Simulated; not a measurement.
Run report: PtTe₂, single-point calculation

- system: PtTe₂ (P-3m1, 3 atoms in the cell)
- method: DFT, PBE, plane waves, PAW, no spin polarisation

The structure derives from an entry of the Crystallography Open Database.

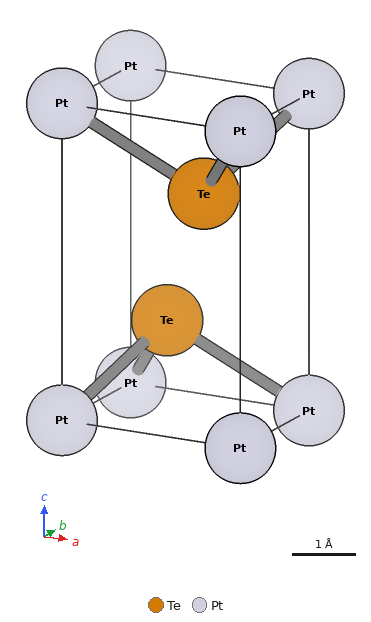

**Figure 1.** The input geometry (ball-and-stick view of the cell of the calculation, seen slightly off an axis). An atom can appear more than once, as a periodic image.

**Input file**
```yaml
crystal:
  lattice:
    - [4.0597560715, -2.916735016393e-11, 2.049095353027e-19]
    - [-2.029878035725, 3.515851891102, 5.598232613831e-19]
    - [2.658010219884e-19, 9.919829187073e-19, 5.105334681799]
  atoms:
    - { symbol: Te, position: [0.3333333333333, 0.6666666666667, 0.2657259878202] }
    - { symbol: Te, position: [0.6666666666667, 0.3333333333333, 0.7342740121798] }
    - { symbol: Pt, position: [1.68686299334e-34, 3.612978209331e-35, 1.10944212007e-19] }
basis:
  ecutwfc: 420
  ecutrho_ratio: 4
  xc_grid: 2
kpoints:
  mp_grid: { grid: [8, 8, 6] }
hamiltonian:
  xc: pbe
scf:
  occupations: { method: fermi_dirac, width: 0.025 }
output:
  forces: true
  stress: true
  write_density: true
  write_potential: true
  elf: true
  volumetric_format: npy
```

Machine: 4 threads of Arm Neoverse V2, 24 GiB of memory available, shared host.

Launched with:
```bash
dft run input.yaml --threads 4 --pin off --max-ram 8192MiB --backend cpu --events-out ev --progress --plain --runs-dir out
```

**The program's output**
```
Engine: dft, aarch64-unknown-linux-gnu
Pseudopotentials: kind: paw
Pseudopotential: Te, paw, valence charge 16, recommended cutoff 420 eV (normal), Te.paw
Pseudopotential: Pt, paw, valence charge 18, recommended cutoff 420 eV (normal), Pt.paw
Functional definition: PBE
  parameter kappa = 0.804
  parameter beta = 0.06672455060314922
  exchange = pbe_x(kappa = kappa, mu = beta*pi^2/3)
  correlation = pbe_c(beta = beta)
Crystal: 3 atoms, lattice volume = 72.871 Å³
Basis set: ecut = 420 eV, 1409 PW (Γ), exchange–correlation on 60×60×72 points (8 copies of the dense FFT grid, shifted against one another)
Bands: 30, of which v1, the nominal top of the filled ones, is band 25 counted from 1 (24 counted from 0)
Symmetry: 12 space group operations
Space group: P-3m1 (ITA 164), of the structure as read, at distance tolerance 4.2e-5 Å
k-points: 50 of 384
Non-local potential: Te, projectors of the file, l = 0: 2, l = 1: 2, l = 2: 2, l = 3: 2
Non-local potential: Pt, projectors of the file, l = 0: 3, l = 1: 2, l = 2: 2, l = 3: 1
PAW form: soft (Blöchl's): semilocal exchange-correlation on the pseudo side does not see the compensation charge
PAW one-centre angular grid: Te, 590 points (default); XC on 64 Gauss nodes
PAW one-centre angular grid: Pt, 590 points (default); XC on 64 Gauss nodes
Initial density: superposition of atomic densities (neutral atoms: chi_scale 0, normalization atom), corrected by the library's trained network
Initial wavefunctions: pseudopotential atomic-orbital guess
Functional: x = pbe(κ = 0.804, μ = 0.2195149727645171), c = pbe(β = 0.06672455060314922)
SCF iter   1: F=—  HF=-26484.060504 eV  |F-HF|=—  |Δ(HF+E_count)|=         —  Δρ=3.19e-3  dr2=6.96e-3  ethr=1.77e-3  ⟨swp⟩=6.7  Hψ=6602  notcnv=0
preconditioner: auto → LDOS  [metal: Δε(μ)=0.107 eV  Ē_g=8.954 eV  σ=0.025 eV  W_gap=0.49  n_scr=22 (ndim 8)  ℏωp=20.4 eV  f_vac=0.010  D(μ)=1.22/eV (n_scr^D=2)  β→1.0]
SCF iter   2: F=—  HF=-26484.061193 eV  |F-HF|=—  |Δ(HF+E_count)|=   6.89e-4  Δρ=1.90e-3  dr2=4.30e-3  ethr=1.39e-5  ⟨swp⟩=3.0  Hψ=3453  notcnv=0  defer=28
preconditioner: auto → Kerker (q_TF=auto, 2.562 Å⁻¹)  [metal: Δε(μ)=0.101 eV  Ē_g=8.957 eV  σ=0.025 eV  W_gap=0.50  n_scr=22 (ndim 8)  ℏωp=20.4 eV  f_vac=0.009  D(μ)=1.23/eV (n_scr^D=2)  β→0.5]
SCF iter   3: F=—  HF=-26484.059742 eV  |F-HF|=—  |Δ(HF+E_count)|=   1.45e-3  Δρ=5.15e-4  dr2=1.16e-4  ethr=8.59e-6  ⟨swp⟩=2.0  Hψ=2742  notcnv=0  defer=28
SCF iter   4: F=—  HF=-26484.059805 eV  |F-HF|=—  |Δ(HF+E_count)|=   6.37e-5  Δρ=1.50e-4  dr2=1.70e-5  ethr=2.32e-7  ⟨swp⟩=2.0  Hψ=1935  notcnv=0  defer=28
SCF iter   5: F=—  HF=-26484.059830 eV  |F-HF|=—  |Δ(HF+E_count)|=   2.45e-5  Δρ=4.14e-5  dr2=2.29e-6  ethr=3.40e-8  ⟨swp⟩=2.0  Hψ=1995  notcnv=0  defer=28
SCF iter   6: F=—  HF=-26484.059831 eV  |F-HF|=—  |Δ(HF+E_count)|=   9.39e-7  Δρ=1.38e-5  dr2=2.35e-7  ethr=4.57e-9  ⟨swp⟩=2.0  Hψ=1984  notcnv=0  defer=28
SCF iter   7: F=-26484.059831 eV  HF=-26484.059831 eV  |F-HF|=6.77e-9  |Δ(HF+E_count)|=   9.42e-8  Δρ=6.10e-6  dr2=4.36e-8  ethr=2.00e-10  ⟨swp⟩=11.5  Hψ=10172  notcnv=0
SCF 1 converged in 7 iterations: F = -26484.059831 eV  dr2 = 4.36e-8
  greatest PAW one-centre occupation: 1.000 electrons in one spin orbital (limit 2), on the Pt atom at site 2 (counted from 0), in its partial waves of l = 0
SCF converged after 7 iterations
Free energy (F): -26484.059831 eV
Harris-Foulkes:  -26484.059831 eV  (|F-HF|=6.77e-9)
Internal energy: -26484.057508 eV  (E = F + TS)
E sigma→0 (E₀):  -26484.058669 eV
Entropy (-TS):   -0.002323 eV (-0.774 meV/atom)
Fermi energy:    13.895336 eV
--- Per-component energies (eV) ---
  E_band       = -691.265914
  E_kinetic    = 1001.342374
  E_local      = -4372.264306  (includes V_loc(G=0)·N_el)
  E_nonlocal   = -421.380785
  E_hartree    = 2331.871464
  E_xc         = -511.864669
  E_vxc        = -513.208839  (∫ρ·V_xc dr)
  E_paw        = -18779.292941  (= ΣΔE_a)
  E_vpaw       = -1049.501811  (= ΣTr[D̂ρ^β])
  E_aug_tail   = -0.000143  (compensation charges beyond the density's cutoff)
  E_ewald      = -5732.468501
  E_smearing   = -0.002323  (= −TS)
  E_closure    = 0.000000  (closes the sum)
  Σ components = -26484.059831   (vs F -26484.059831, Δ=0.00e0)
--- Forces (eV/Å), atoms counted from 1 ---
  atom   1  Te     0.00000000     0.00000000    -0.00379293
  atom   2  Te    -0.00000000    -0.00000000     0.00379293
  atom   3  Pt     0.00000000    -0.00000000     0.00000000
  max |Σ_I F_I| component: 1.30e-18 eV/Å
--- Stress (GPa, compression-positive) ---
        3.363793      -0.000000       0.000000
       -0.000000       3.363793       0.000000
        0.000000       0.000000       3.326809
  P = ⅓ Tr σ = 3.3515 GPa (33.515 kbar)
--- Band table (eV; the first three rows and the last of 50) ---
  k-point 0: bands = ["-85.1644", "-39.4238", "-39.4238", "-39.3424", "-23.6877", "-23.6877", "-23.6747", "-23.6679", "-23.6674", "-23.6674", "-23.6666", "-23.6666", "-23.6578", "-23.6578", "-0.1541", "3.4167", "7.1869", "8.2578", "8.2578", "10.2136", "10.2136", "11.2589", "13.4003", "13.4003", "14.6872", "14.6872", "15.4806", "16.5137", "18.0624", "19.8751"]
  k-point 1: bands = ["-85.1644", "-39.4238", "-39.4238", "-39.3424", "-23.6866", "-23.6866", "-23.6745", "-23.6699", "-23.6699", "-23.6680", "-23.6646", "-23.6646", "-23.6584", "-23.6584", "-0.0126", "2.9376", "7.7704", "8.2868", "8.2868", "10.2010", "10.2010", "11.2942", "13.1200", "13.1200", "14.7327", "15.0712", "15.0712", "16.7485", "18.6098", "19.6872"]
  k-point 2: bands = ["-85.1644", "-39.4238", "-39.4238", "-39.3425", "-23.6841", "-23.6841", "-23.6742", "-23.6728", "-23.6728", "-23.6682", "-23.6632", "-23.6632", "-23.6594", "-23.6594", "0.4001", "2.0264", "8.3468", "8.3468", "8.8936", "10.1792", "10.1792", "11.4212", "12.7264", "12.7264", "13.3888", "15.7474", "15.7474", "17.4838", "19.2133", "19.2133"]
  k-point 49: bands = ["-85.1644", "-39.4262", "-39.4254", "-39.3422", "-23.6810", "-23.6798", "-23.6782", "-23.6678", "-23.6664", "-23.6658", "-23.6645", "-23.6644", "-23.6633", "-23.6621", "2.0804", "2.2739", "7.4340", "7.8582", "8.6028", "9.3112", "10.0414", "10.2456", "10.4990", "11.2611", "11.3208", "16.2695", "16.5151", "19.3301", "19.9830", "21.0847"]
```

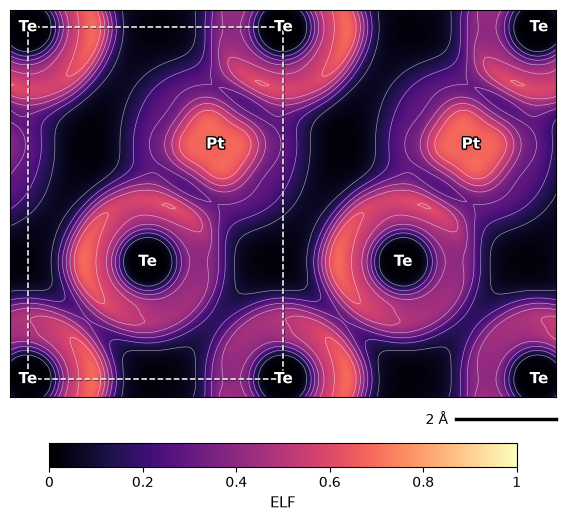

**Figure 2.** ELF on the (110) plane of the conventional cell. Te–Pt (2.71 Å): the ELF is about 0.50 at the midpoint. The strong features right at Pt lie inside the PAW spheres (semicore, d or f shells) and say nothing about bonding. In a PAW calculation such maps are meaningful between the atoms, not at the nuclei.

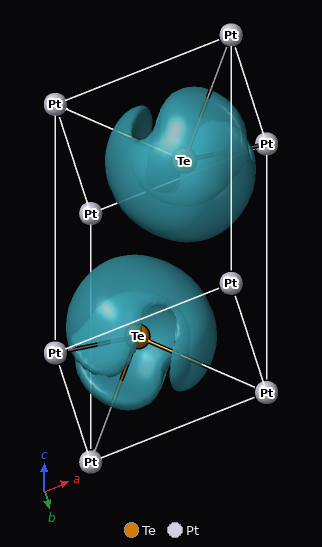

**Figure 3.** Isosurface of the ELF at 0.5 (cyan), seen at an oblique angle. Only the valence region is drawn (cores and ρ < 0.01 e/Å³ removed). Sticks mark near contacts. The outline is the cell set on symmetry axes. Values along some short contacts: Te–Pt (2.71 Å): the ELF is about 0.50 at the midpoint.

**Key numbers**

| quantity | value |
| --- | --- |
| outcome | converged |
| space group (tolerance 0.01 Å) | P-3m1 (164) |
| electrons treated | 50 |
| free energy | −26484.0598 eV |
| Fermi energy | 13.895 eV |
| pressure | 3.35 GPa |
| largest force (length of the vector) | 0.004 eV/Å |
| wall time | 1.7 s (CPU time 6.2 s) |
| peak memory | 0.43 GiB |

**Remarks**

Settings noted for this run: basis.xc_grid = 2, scf.occupations.method = "fermi_dirac", scf.occupations.width = 0.025. Spin–orbit coupling is left out, which matters for Pt.
